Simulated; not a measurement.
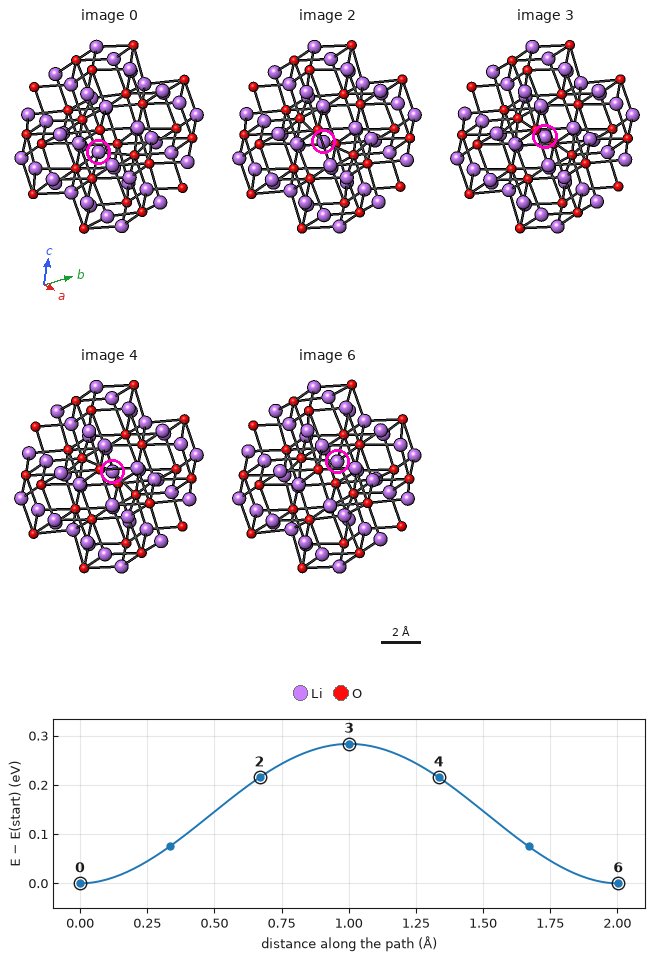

A search for the minimum-energy path of a defect cell of composition Li15O8 (cell charge −1) with a Li vacancy (23 atoms in the cell) by the nudged elastic band. Images are numbered from 0 (start) to 6 (end). A ball-and-stick model of the atoms within 5.2 Å of the middle of the path, seen slightly off an axis. The moving atom is ringed, with any periodic copies. Bonds to atoms that aren't drawn are left out.

Theory: DFT PBE, scalar-relativistic, plane waves, PAW. Run with plane-wave cutoff 420 eV; k-point mesh 4 × 4 × 4; Gaussian smearing 0.05 eV; 5 movable images; no climbing image; force threshold 0.05 eV/Å; iteration limit 60.

**Read off the barrier and say what moves.**

It is a vacancy jump: a nearby atom moves into the empty site and leaves its own site empty. A Li atom travels furthest, 1.90 Å from end to end, along [−1 1 1], on a straight line. At the highest image its nearest neighbour (O) is 1.76 Å away, against 1.93 Å at the start, and the surrounding atoms stand up to 0.06 Å off the mean of their end positions. The barrier is about 0.284 eV in both directions, with image 3 at the top; the ends have the same energy. The band converged in 4 iterations. The largest component of the band force went from 0.62 to 0.02 eV/Å. No image climbed, so unless symmetry puts the highest image on the saddle point, the true maximum along this path can be higher.

Limits of the set-up: the periodic images lie only 6.5 Å apart, so the values are limited by the cell's size; the cell is charged, on a uniform background, and energies carry no finite-size correction.

Cost: 5.6 min on 4 threads of Arm Neoverse V1, with other jobs on the host, peak memory 2.3 GiB.
